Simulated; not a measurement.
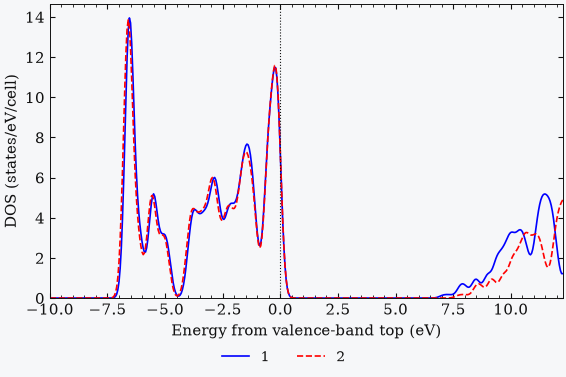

Densities of states of two runs on RbBe₂F₅, space group P1 (No. 1), 8 atoms in the cell, each from its own valence-band top, built from the levels of each run's k mesh with Gaussians 0.4 eV wide, which blur the band edges.

Input of the base run:

```
crystal:
  lattice:
    - [3.956796, 2.336201, 0.0]
    - [3.993499, -2.336201, 0.0]
    - [0.106412, -0.034282, -6.096192]
  atoms:
    - { symbol: F, position: [0.323, 0.315, 0.2] }
    - { symbol: F, position: [0.584, 0.916, 0.475] }
    - { symbol: Be, position: [0.695, 0.605, 0.587] }
    - { symbol: F, position: [0.661, 0.673, 0.825] }
    - { symbol: F, position: [0.034, 0.366, 0.533] }
    - { symbol: Be, position: [0.36, 0.26, 0.437] }
    - { symbol: F, position: [0.47, 0.48, 0.53] }
    - { symbol: Rb, position: [0.0, 0.0, 0.0] }
kpoints:
  mp_grid: { grid: [5, 5, 3], shift: [0.0, 0.5, 0.0] }
magnetization:
  spin_polarized: false
scf:
  occupations: { method: fermi_dirac }
hamiltonian:
  pseudopotentials: { kind: paw }
  xc: pbe
basis:
  ecutwfc: 420
output:
  forces: true
  stress: true
  eigenvalues: true
```

Run as:
```bash
dft run input.yaml --threads 1 --pin off --max-ram 2560MiB --backend cpu --events-out ev --progress --plain --runs-dir out
```

The second run changes hamiltonian.xc from pbe to r2scan.

Q: Which curve is the changed run?

A: Curve 2. The base run has a gap of 7.07 eV on its mesh; the changed run has a gap of 7.76 eV on its mesh.

On the base run: The atoms aren't at rest in this cell (largest force 2.0 eV/Å), so the relaxed material can differ.

Time and hardware: of two timed runs behind this (inputs of 8 atoms), the shorter needed 27 s of wall time and the longer 85 s, on one thread of Arm Neoverse N1. The hosts were shared, so the times are rough. The program was a development build.
